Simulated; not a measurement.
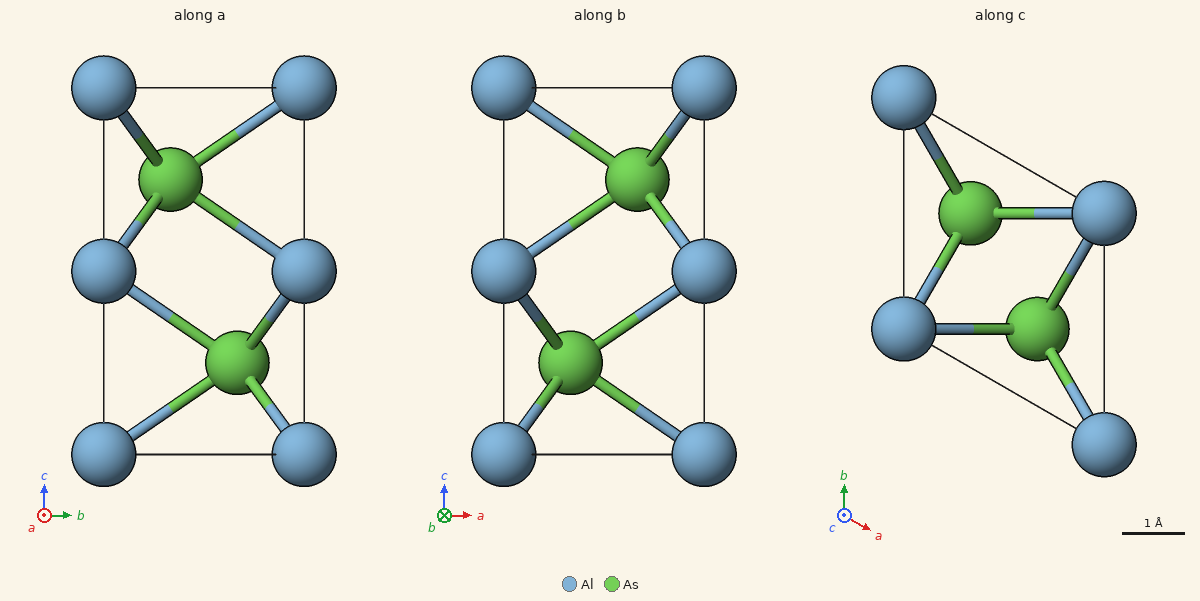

This ball-and-stick model is shown along the a axis, along the b axis and along the c axis. One conventional unit cell is framed, with atoms on its boundary repeated.

Treated as bonds: Al–As up to 3.12 Å (cut-off distances).

The composition is AlAs.

What structure family is shown?

Nickel arsenide (NiAs) type.

How is As coordinated?

Each As has six Al in a distorted trigonal prismatic arrangement at about 2.6 Å.

Does the bonding give isolated units, chains, sheets or a framework?

The bonds build a three-dimensional framework.

The structure comes from a structure listed in the Materials Project. Earlier steps of the study may have refined or changed the cell and positions. It went into a calculation with the program.

Cost: the PBE single point behind this (4 atoms in its input) took 1.2 s on one thread of Intel Xeon 6975P-C (Granite Rapids), with a peak memory of 0.36 GiB. The host was shared with other jobs. The program was a development build.
